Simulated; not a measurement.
Si (charge +2): nudged elastic band (part 1 of 2)

System: Si (defect cell, 31 atoms in the cell, total charge +2).
Method: DFT PBE, scalar-relativistic, plane waves, PAW, no spin polarisation.

The structure derives from a Materials Project entry. It belongs to a series of runs on one base structure; here: climbing-image band for the jump of Si by 2.58 A.

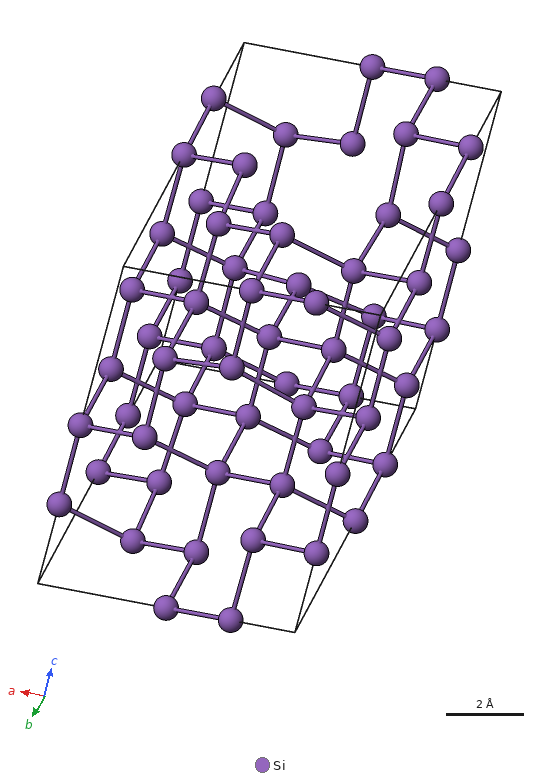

Figure 1. The starting structure (ball-and-stick view of the cell of the calculation, seen at an oblique angle). Near neighbours in the crystal (not all of them lie inside the picture): Si has 3 Si at 2.35 Å; Si has 4 Si at 2.35 to 2.39 Å.

**Summary**

- outcome: converged
- highest image above the start: 0.853 eV
- highest image above the end: 0.853 eV
- electrons treated: 122
- hardware: 4 threads of AMD EPYC (Zen 3), 64 GiB of memory available, shared host
- wall time: 44 s (CPU time 2.8 min)
- peak memory: 1.5 GiB

The order of the saddle point was not checked.

**Input**
```yaml
crystal:
  lattice:
    - [5.4700937555, -5.4700937555, 5.4700937555]
    - [-5.4700937555, -5.4700937555, -5.4700937555]
    - [5.4700937555, 5.4700937555, -5.4700937555]
  atoms:
    - { symbol: Si, position: [0.5, -0.0111147257, 0.75] }
    - { symbol: Si, position: [0.7506368395, -0.0001784068, 0.4998215932] }
    - { symbol: Si, position: [0.7501784068, 0.7508152463, 0.75] }
    - { symbol: Si, position: [-0.0008152463, -0.0006368395, 0.2491847537] }
    - { symbol: Si, position: [-0.0008152463, 0.7491847537, 0.4993631605] }
    - { symbol: Si, position: [0.0008152463, 0.5001784068, 0.75] }
    - { symbol: Si, position: [0.2498215932, -0.0001784068, 0.0006368395] }
    - { symbol: Si, position: [0.2493631605, 0.7491847537, 0.2491847537] }
    - { symbol: Si, position: [0.2498215932, 0.5006368395, 0.4998215932] }
    - { symbol: Si, position: [0.2388852743, 0.25, 0.75] }
    - { symbol: Si, position: [0.5, 0.7508152463, 0.0001784068] }
    - { symbol: Si, position: [0.5, 0.5001784068, 0.2508152463] }
    - { symbol: Si, position: [0.5, 0.25, 0.4888852743] }
    - { symbol: Si, position: [0.7611147257, 0.5111147257, 0.0111147257] }
    - { symbol: Si, position: [0.7501784068, 0.25, 0.2508152463] }
    - { symbol: Si, position: [0.0008152463, 0.25, 0.0001784068] }
    - { symbol: Si, position: [0.7530398353, 0.25, 0.5038348921] }
    - { symbol: Si, position: [0.7530398353, 0.0038348921, 0.75] }
    - { symbol: Si, position: [0.0, 0.25, 0.25] }
    - { symbol: Si, position: [0.0007950568, -0.0030398353, 0.4969601647] }
    - { symbol: Si, position: [0.0, 0.75, 0.75] }
    - { symbol: Si, position: [0.2538348921, 0.25, 0.0030398353] }
    - { symbol: Si, position: [0.2469601647, -0.0030398353, 0.2507950568] }
    - { symbol: Si, position: [0.2469601647, 0.7507950568, 0.4969601647] }
    - { symbol: Si, position: [0.2538348921, 0.5030398353, 0.75] }
    - { symbol: Si, position: [0.5, 0.0038348921, 0.0030398353] }
    - { symbol: Si, position: [0.5, 0.75, 0.25] }
    - { symbol: Si, position: [0.5, 0.5030398353, 0.5038348921] }
    - { symbol: Si, position: [0.7461651079, 0.7492049432, -0.0038348921] }
    - { symbol: Si, position: [0.7461651079, 0.4961651079, 0.2492049432] }
    - { symbol: Si, position: [-0.0007950568, 0.4961651079, -0.0038348921] }
total_charge: 2
basis:
  ecutwfc: 420
  xc_grid: 2
kpoints:
  mp_grid: { grid: [2, 2, 2], shift: [0.5, 0.5, 0.5] }
hamiltonian:
  xc: pbe
scf:
  occupations: { method: gaussian, width: 0.02 }
output:
  forces: true
neb:
  images: 1
  f_tol: 0.05
  max_iterations: 70
  order_check: false
  final_atoms:
    - { symbol: Si, position: [0.5, 0.2611147307, 0.75] }
    - { symbol: Si, position: [0.7461651073, 0.0, 0.4969601625] }
    - { symbol: Si, position: [0.7461651073, 0.7469601625, 0.75] }
    - { symbol: Si, position: [0.0, 0.0, 0.25] }
    - { symbol: Si, position: [0.0007950552, 0.7538348927, 0.5038348927] }
    - { symbol: Si, position: [0.0, 0.5, 0.75] }
    - { symbol: Si, position: [0.2469601625, 0.0, -0.0038348927] }
    - { symbol: Si, position: [0.2538348927, 0.7538348927, 0.2507950552] }
    - { symbol: Si, position: [0.2538348927, 0.5007950552, 0.5038348927] }
    - { symbol: Si, position: [0.2469601625, 0.2461651073, 0.75] }
    - { symbol: Si, position: [0.5, 0.7469601625, -0.0038348927] }
    - { symbol: Si, position: [0.5, 0.5, 0.25] }
    - { symbol: Si, position: [0.5, 0.2461651073, 0.4969601625] }
    - { symbol: Si, position: [0.7530398375, 0.4992049448, 0.0030398375] }
    - { symbol: Si, position: [0.7530398375, 0.2530398375, 0.2492049448] }
    - { symbol: Si, position: [-0.0007950552, 0.2530398375, 0.0030398375] }
    - { symbol: Si, position: [0.7501783995, 0.2501783995, 0.4993631533] }
    - { symbol: Si, position: [0.7611147307, 0.0, 0.75] }
    - { symbol: Si, position: [0.0008152462, 0.2506368467, 0.2508152462] }
    - { symbol: Si, position: [-0.0008152462, 0.0, 0.4998216005] }
    - { symbol: Si, position: [-0.0008152462, 0.7498216005, 0.75] }
    - { symbol: Si, position: [0.2493631533, 0.2501783995, 0.0001783995] }
    - { symbol: Si, position: [0.2498216005, 0.0, 0.2491847538] }
    - { symbol: Si, position: [0.2388852693, 0.7388852693, 0.4888852693] }
    - { symbol: Si, position: [0.2498216005, 0.4991847538, 0.75] }
    - { symbol: Si, position: [0.5, 0.0, 0.0111147307] }
    - { symbol: Si, position: [0.5, 0.7498216005, 0.2491847538] }
    - { symbol: Si, position: [0.5, 0.4991847538, 0.4998216005] }
    - { symbol: Si, position: [0.7501783995, 0.7493631533, 0.0001783995] }
    - { symbol: Si, position: [0.7506368467, 0.5008152462, 0.2508152462] }
    - { symbol: Si, position: [0.0008152462, 0.5008152462, 0.0006368467] }
```

Launched with:
```bash
dft run input.yaml --threads 4 --pin off --max-ram 10240MiB --backend cpu --events-out ev --progress --plain --runs-dir out
```

**What the program printed**
```
Warning: neb: disabling space-group detection — the band's intermediate images generally break the endpoint symmetry, so no spatial operation reduces the k-mesh or symmetrises the density, except that a semilocal band can use its path's symmetry ahead of convergence; time reversal is kept, so that k and −k are solved as one point where they differ and the mesh holds both, and exact exchange and, on two spinor components, a DFT+U term hold to it where the run has them: on two components no moment then forms, and a state that bears one, which a typed moment (crystal.atoms[].spin; refused beside efield: under a hybrid functional) reaches, can lie lower, under hf by electronvolts; crystal.symmetry.detect: false (a key that needs symmetry detection or time reversal refuses this as the deck is read) with time_reversal: false beside it drops time reversal too
Engine: dft, x86_64-unknown-linux-gnu
Pseudopotentials: kind: paw
Pseudopotential: Si, paw, valence charge 4, recommended cutoff 420 eV (normal), Si.paw
Functional definition: PBE
  parameter kappa = 0.804
  parameter beta = 0.06672455060314922
  exchange = pbe_x(kappa = kappa, mu = beta*pi^2/3)
  correlation = pbe_c(beta = beta)
NEB image 0
Crystal: 31 atoms, lattice volume = 654.703 Å³
Basis set: ecut = 420 eV, 12839 PW (Γ), exchange–correlation on 128×128×128 points (8 copies of the dense FFT grid, shifted against one another)
Bands: 92, of which v1, the nominal top of the filled ones, is band 61 counted from 1 (60 counted from 0)
Symmetry: 1 space group operations
k-points: 4 of 8 (time reversal used)
Non-local potential: Si, projectors of the file, l = 0: 2, l = 1: 2, l = 2: 2
PAW form: soft (Blöchl's): semilocal exchange-correlation on the pseudo side does not see the compensation charge
PAW one-centre angular grid: Si, 110 points (default); XC on 64 Gauss nodes
Initial density: superposition of atomic densities (neutral atoms scaled as one to the charged cell's electrons: chi_scale 0, normalization atom), corrected by the library's trained network
Initial wavefunctions: pseudopotential atomic-orbital guess
Functional: x = pbe(κ = 0.804, μ = 0.2195149727645171), c = pbe(β = 0.06672455060314922)
SCF iter   1: F=—  HF=-19718.200697 eV  |F-HF|=—  |Δ(HF+E_count)|=         —  Δρ=7.85e-3  dr2=2.22e0  ethr=1.77e-3  ⟨swp⟩=6.2  Hψ=1760  notcnv=0  defer=47
preconditioner: auto → Resta (q_TF=auto, 2.062 Å⁻¹)  ε∞=5.4  [insulator: Δε(μ)=0.755 eV  Ē_g=7.678 eV  σ=0.020 eV  W_gap=1.00  n_scr=86 (ndim 8)  ℏωp=16.0 eV  f_vac=0.000  D(μ)=0.00/eV (n_scr^D=0)  ε∞_Penn≈5.4]
SCF iter   2: F=—  HF=-19717.758209 eV  |F-HF|=—  |Δ(HF+E_count)|=   4.42e-1  Δρ=3.53e-3  dr2=3.06e-1  ethr=1.77e-3  ⟨swp⟩=3.0  Hψ=448  notcnv=0  defer=66
SCF iter   3: F=—  HF=-19717.681713 eV  |F-HF|=—  |Δ(HF+E_count)|=   7.65e-2  Δρ=1.15e-3  dr2=1.83e-2  ethr=2.51e-4  ⟨swp⟩=3.0  Hψ=404  notcnv=0  defer=103
SCF iter   4: F=—  HF=-19717.678115 eV  |F-HF|=—  |Δ(HF+E_count)|=   3.60e-3  Δρ=2.33e-4  dr2=1.21e-3  ethr=1.50e-5  ⟨swp⟩=2.0  Hψ=518  notcnv=0  defer=103
SCF iter   5: F=—  HF=-19717.678229 eV  |F-HF|=—  |Δ(HF+E_count)|=   1.14e-4  Δρ=8.23e-5  dr2=1.03e-4  ethr=9.94e-7  ⟨swp⟩=2.0  Hψ=417  notcnv=0  defer=103
SCF iter   6: F=—  HF=-19717.678243 eV  |F-HF|=—  |Δ(HF+E_count)|=   1.42e-5  Δρ=1.37e-5  dr2=2.44e-6  ethr=8.44e-8  ⟨swp⟩=2.0  Hψ=455  notcnv=0  defer=103
SCF iter   7: F=—  HF=-19717.678045 eV  |F-HF|=—  |Δ(HF+E_count)|=   1.98e-4  Δρ=4.94e-6  dr2=7.55e-7  ethr=2.00e-9  ⟨swp⟩=2.0  Hψ=587  notcnv=0  defer=103
SCF iter   8: F=-19717.678045 eV  HF=-19717.678045 eV  |F-HF|=1.41e-8  |Δ(HF+E_count)|=   5.29e-8  Δρ=1.64e-6  dr2=5.05e-8  ethr=8.20e-11  ⟨swp⟩=3.0  Hψ=1258  notcnv=0
SCF 1 converged in 8 iterations: F = -19717.678045 eV  dr2 = 5.05e-8
  greatest PAW one-centre occupation: 0.654 electrons in one spin orbital (limit 2), on the Si atom at site 13 (counted from 0), in its partial waves of l = 0
NSCF: frozen V_eff on 4 k-points
NEB image 2
SCF iter   1: F=—  HF=-19718.200783 eV  |F-HF|=—  |Δ(HF+E_count)|=         —  Δρ=7.85e-3  dr2=2.22e0  ethr=1.77e-3  ⟨swp⟩=6.2  Hψ=1760  notcnv=0  defer=47
SCF iter   2: F=—  HF=-19717.758276 eV  |F-HF|=—  |Δ(HF+E_count)|=   4.43e-1  Δρ=3.53e-3  dr2=3.06e-1  ethr=1.77e-3  ⟨swp⟩=3.0  Hψ=448  notcnv=0  defer=66
SCF iter   3: F=—  HF=-19717.681749 eV  |F-HF|=—  |Δ(HF+E_count)|=   7.65e-2  Δρ=1.15e-3  dr2=1.83e-2  ethr=2.51e-4  ⟨swp⟩=3.0  Hψ=404  notcnv=0  defer=103
SCF iter   4: F=—  HF=-19717.678115 eV  |F-HF|=—  |Δ(HF+E_count)|=   3.63e-3  Δρ=2.33e-4  dr2=1.20e-3  ethr=1.50e-5  ⟨swp⟩=2.0  Hψ=518  notcnv=0  defer=103
SCF iter   5: F=—  HF=-19717.678259 eV  |F-HF|=—  |Δ(HF+E_count)|=   1.44e-4  Δρ=8.16e-5  dr2=9.98e-5  ethr=9.85e-7  ⟨swp⟩=2.0  Hψ=417  notcnv=0  defer=103
SCF iter   6: F=—  HF=-19717.678044 eV  |F-HF|=—  |Δ(HF+E_count)|=   2.15e-4  Δρ=1.31e-5  dr2=2.08e-6  ethr=8.18e-8  ⟨swp⟩=2.0  Hψ=482  notcnv=0  defer=103
SCF iter   7: F=—  HF=-19717.678045 eV  |F-HF|=—  |Δ(HF+E_count)|=   1.45e-6  Δρ=4.04e-6  dr2=4.67e-7  ethr=1.71e-9  ⟨swp⟩=2.0  Hψ=506  notcnv=0  defer=103
SCF iter   8: F=-19717.678045 eV  HF=-19717.678045 eV  |F-HF|=2.67e-8  |Δ(HF+E_count)|=   2.84e-9  Δρ=1.50e-6  dr2=5.31e-8  ethr=8.20e-11  ⟨swp⟩=3.0  Hψ=1274  notcnv=0
SCF 2 converged in 8 iterations: F = -19717.678045 eV  dr2 = 5.31e-8
  greatest PAW one-centre occupation: 0.654 electrons in one spin orbital (limit 2), on the Si atom at site 23 (counted from 0), in its partial waves of l = 0
NSCF: frozen V_eff on 4 k-points
NEB end point (image 0): max|allowed force component| = 1.329e-2 eV/Å (the criterion of neb.relax_end_points is 1.000e-2)
NEB end point (image 2): max|allowed force component| = 1.328e-2 eV/Å (the criterion of neb.relax_end_points is 1.000e-2)
NEB image 1
SCF iter   1: F=—  HF=-19716.847089 eV  |F-HF|=—  |Δ(HF+E_count)|=         —  Δρ=7.06e-3  dr2=1.73e0  ethr=1.77e-3  ⟨swp⟩=6.2  Hψ=1741  notcnv=0  defer=52
preconditioner: auto → Resta (q_TF=auto, 2.062 Å⁻¹)  ε∞=5.5  [insulator: Δε(μ)=0.543 eV  Ē_g=7.594 eV  σ=0.020 eV  W_gap=1.00  n_scr=86 (ndim 8)  ℏωp=16.0 eV  f_vac=0.000  D(μ)=0.00/eV (n_scr^D=0)  ε∞_Penn≈5.5]
SCF iter   2: F=—  HF=-19716.500116 eV  |F-HF|=—  |Δ(HF+E_count)|=   3.47e-1  Δρ=3.57e-3  dr2=2.40e-1  ethr=1.42e-3  ⟨swp⟩=3.0  Hψ=451  notcnv=0  defer=80
SCF iter   3: F=—  HF=-19716.436110 eV  |F-HF|=—  |Δ(HF+E_count)|=   6.40e-2  Δρ=1.07e-3  dr2=1.32e-2  ethr=1.96e-4  ⟨swp⟩=3.2  Hψ=418  notcnv=0  defer=107
SCF iter   4: F=—  HF=-19716.434441 eV  |F-HF|=—  |Δ(HF+E_count)|=   1.67e-3  Δρ=2.85e-4  dr2=1.03e-3  ethr=1.09e-5  ⟨swp⟩=2.0  Hψ=480  notcnv=0  defer=107
SCF iter   5: F=—  HF=-19716.434649 eV  |F-HF|=—  |Δ(HF+E_count)|=   2.07e-4  Δρ=1.03e-4  dr2=1.17e-4  ethr=8.47e-7  ⟨swp⟩=2.0  Hψ=439  notcnv=0  defer=107
SCF iter   6: F=—  HF=-19716.434735 eV  |F-HF|=—  |Δ(HF+E_count)|=   8.66e-5  Δρ=2.24e-5  dr2=5.97e-6  ethr=9.60e-8  ⟨swp⟩=2.0  Hψ=463  notcnv=0  defer=107
SCF iter   7: F=—  HF=-19716.434482 eV  |F-HF|=—  |Δ(HF+E_count)|=   2.54e-4  Δρ=5.54e-6  dr2=6.06e-7  ethr=4.89e-9  ⟨swp⟩=2.0  Hψ=600  notcnv=0  defer=107
SCF iter   8: F=-19716.434482 eV  HF=-19716.434482 eV  |F-HF|=2.66e-8  |Δ(HF+E_count)|=   1.53e-7  Δρ=2.00e-6  dr2=9.03e-8  ethr=8.20e-11  ⟨swp⟩=5.0  Hψ=1122  notcnv=0
SCF 3 converged in 8 iterations: F = -19716.434482 eV  dr2 = 9.03e-8
  greatest PAW one-centre occupation: 0.661 electrons in one spin orbital (limit 2), on the Si atom at site 0 (counted from 0), in its partial waves of l = 0
NEB iter   1: max|band force component| = 5.003e-1 eV/Å  barrier→ = 1.2436 eV  barrier← = 1.2436 eV  Δτ_max = 0.1193 Å  (24 SCF iters)
NEB image 1
Initial density: handed on by an earlier stage of this run
Initial wavefunctions: those handed on with the density
iter 1 solved again at ethr=1.48e-4 eV; its pass at ethr=3.10e-3 eV (dr2=1.80e-1 eV) is discarded
SCF iter   1: F=—  HF=-19716.811894 eV  |F-HF|=—  |Δ(HF+E_count)|=         —  Δρ=4.67e-3  dr2=1.85e-1  ethr=1.48e-4  ⟨swp⟩=4.0  Hψ=1856  notcnv=0  defer=21
preconditioner: auto → Resta (q_TF=auto, 2.062 Å⁻¹)  ε∞=5.5  [insulator: Δε(μ)=0.384 eV  Ē_g=7.541 eV  σ=0.020 eV  W_gap=1.00  n_scr=86 (ndim 8)  ℏωp=16.0 eV  f_vac=0.000  D(μ)=0.00/eV (n_scr^D=0)  ε∞_Penn≈5.5]
SCF iter   2: F=—  HF=-19716.784894 eV  |F-HF|=—  |Δ(HF+E_count)|=   2.70e-2  Δρ=2.44e-3  dr2=3.50e-2  ethr=1.48e-4  ⟨swp⟩=5.2  Hψ=605  notcnv=0  defer=6
SCF iter   3: F=—  HF=-19716.781571 eV  |F-HF|=—  |Δ(HF+E_count)|=   3.32e-3  Δρ=5.17e-4  dr2=1.55e-3  ethr=2.87e-5  ⟨swp⟩=3.5  Hψ=764  notcnv=0  defer=79
SCF iter   4: F=—  HF=-19716.781665 eV  |F-HF|=—  |Δ(HF+E_count)|=   9.45e-5  Δρ=9.28e-5  dr2=8.24e-5  ethr=1.27e-6  ⟨swp⟩=2.8  Hψ=481  notcnv=0  defer=79
SCF iter   5: F=—  HF=-19716.781664 eV  |F-HF|=—  |Δ(HF+E_count)|=   1.60e-6  Δρ=2.35e-5  dr2=5.48e-6  ethr=6.76e-8  ⟨swp⟩=2.0  Hψ=400  notcnv=0  defer=79
SCF iter   6: F=—  HF=-19716.781668 eV  |F-HF|=—  |Δ(HF+E_count)|=   4.80e-6  Δρ=7.57e-6  dr2=7.44e-7  ethr=4.50e-9  ⟨swp⟩=2.0  Hψ=476  notcnv=0  defer=79
SCF iter   7: F=-19716.781669 eV  HF=-19716.781669 eV  |F-HF|=2.34e-9  |Δ(HF+E_count)|=   3.67e-7  Δρ=1.38e-6  dr2=3.05e-8  ethr=8.20e-11  ⟨swp⟩=3.0  Hψ=1335  notcnv=0
SCF 4 converged in 7 iterations: F = -19716.781669 eV  dr2 = 3.05e-8
  greatest PAW one-centre occupation: 0.645 electrons in one spin orbital (limit 2), on the Si atom at site 0 (counted from 0), in its partial waves of l = 0
NEB iter   2: max|band force component| = 1.816e-1 eV/Å  barrier→ = 0.8964 eV  barrier← = 0.8964 eV  CI = image 1  Δτ_max = 0.0607 Å  (7 SCF iters)
NEB image 1
iter 1 solved again at ethr=3.25e-5 eV; its pass at ethr=3.10e-3 eV (dr2=3.97e-2 eV) is discarded
SCF iter   1: F=—  HF=-19716.833475 eV  |F-HF|=—  |Δ(HF+E_count)|=         —  Δρ=2.17e-3  dr2=4.77e-2  ethr=3.25e-5  ⟨swp⟩=8.8  Hψ=1987  notcnv=0  defer=4
preconditioner: auto → Resta (q_TF=auto, 2.062 Å⁻¹)  ε∞=5.5  [insulator: Δε(μ)=0.309 eV  Ē_g=7.529 eV  σ=0.020 eV  W_gap=1.00  n_scr=86 (ndim 8)  ℏωp=16.0 eV  f_vac=0.000  D(μ)=0.00/eV (n_scr^D=0)  ε∞_Penn≈5.5]
SCF iter   2: F=—  HF=-19716.826041 eV  |F-HF|=—  |Δ(HF+E_count)|=   7.43e-3  Δρ=1.09e-3  dr2=7.49e-3  ethr=3.25e-5  ⟨swp⟩=4.8  Hψ=637  notcnv=0  defer=3
SCF iter   3: F=—  HF=-19716.825442 eV  |F-HF|=—  |Δ(HF+E_count)|=   5.98e-4  Δρ=2.66e-4  dr2=3.69e-4  ethr=6.14e-6  ⟨swp⟩=3.2  Hψ=630  notcnv=0  defer=3
SCF iter   4: F=—  HF=-19716.825499 eV  |F-HF|=—  |Δ(HF+E_count)|=   5.70e-5  Δρ=5.11e-5  dr2=2.17e-5  ethr=3.02e-7  ⟨swp⟩=2.0  Hψ=498  notcnv=0  defer=3
SCF iter   5: F=—  HF=-19716.825464 eV  |F-HF|=—  |Δ(HF+E_count)|=   3.51e-5  Δρ=1.06e-5  dr2=9.97e-7  ethr=1.78e-8  ⟨swp⟩=2.2  Hψ=450  notcnv=0  defer=3
SCF iter   6: F=—  HF=-19716.825465 eV  |F-HF|=—  |Δ(HF+E_count)|=   1.04e-6  Δρ=3.01e-6  dr2=1.50e-7  ethr=8.20e-11  ⟨swp⟩=5.0  Hψ=1133  notcnv=0
SCF iter   7: F=-19716.825465 eV  HF=-19716.825465 eV  |F-HF|=5.42e-10  |Δ(HF+E_count)|=   4.80e-8  Δρ=6.43e-7  dr2=5.96e-9  ethr=8.20e-11  ⟨swp⟩=4.0  Hψ=1032  notcnv=0
SCF 5 converged in 7 iterations: F = -19716.825465 eV  dr2 = 5.96e-9
  greatest PAW one-centre occupation: 0.643 electrons in one spin orbital (limit 2), on the Si atom at site 25 (counted from 0), in its partial waves of l = 0
NEB image 1
NSCF: frozen V_eff on 4 k-points
the band table was solved once a step of the walk had ended and its energy, with any forces and stress, was formed, with the checks that follow a solve (2099 applications of the Hamiltonian). They found nothing against the state; the energy, forces and stress were not computed again (output.eigenvalues in the input reference)
NEB iter   3: max|band force component| = 1.302e-2 eV/Å  barrier→ = 0.8526 eV  barrier← = 0.8526 eV  CI = image 1  Δτ_max = 0.0000 Å  (7 SCF iters)
```

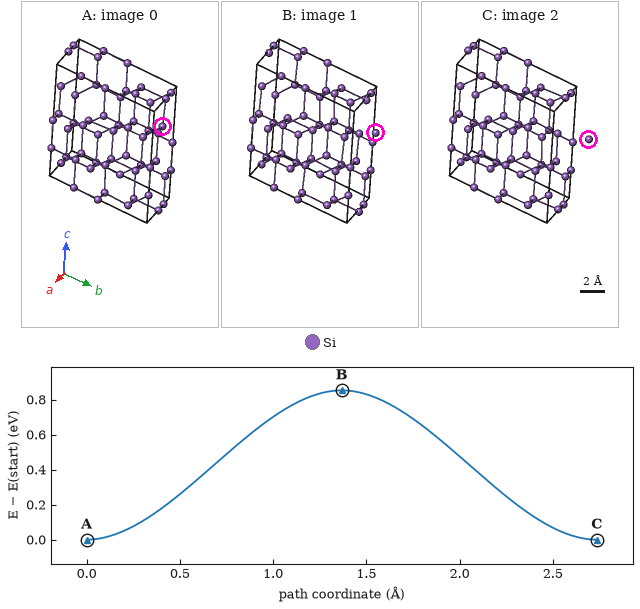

Figure 2. Images of the last band (counted from 0; ball-and-stick, simulation cell, seen slightly off an axis), with the moving atom and its periodic copies ringed, above the energy along the path; the line is a cubic interpolation that uses the forces. The highest image is number 1, 0.853 eV above the start and 0.853 eV above the end (the climbing image); start and end have the same energy. The path is 2.74 Å long, and Si1 moves most (2.58 Å). The band converged in 3 iterations.

```
SCF converged after 7 iterations
Free energy (F): -19716.825465 eV
Harris-Foulkes:  -19716.825465 eV  (|F-HF|=5.42e-10)
Internal energy: -19716.825465 eV  (E = F + TS)
E sigma→0 (E₀):  -19716.825465 eV
Fermi energy:    5.324492 eV
--- Per-component energies (eV) ---
  E_band       = 90.657332
  E_kinetic    = 1196.055681
  E_local      = -888.313921  (includes V_loc(G=0)·N_el)
  E_nonlocal   = 789.567876
  E_hartree    = 235.593871
  E_xc         = -1677.912599
  E_vxc        = -1405.885248  (∫ρ·V_xc dr)
  E_paw        = -15890.641887  (= ΣΔE_a)
  E_vpaw       = -71.955118  (= ΣTr[D̂ρ^β])
  E_aug_tail   = 0.000196  (compensation charges beyond the density's cutoff)
  E_ewald      = -3481.174682
  E_smearing   = -0.000000  (= −TS)
  E_closure    = 0.000000  (closes the sum)
  E_deformation_potential = 23.830285  (in the stress; not in F)
  Σ components = -19716.825465   (vs F -19716.825465, Δ=0.00e0)
```
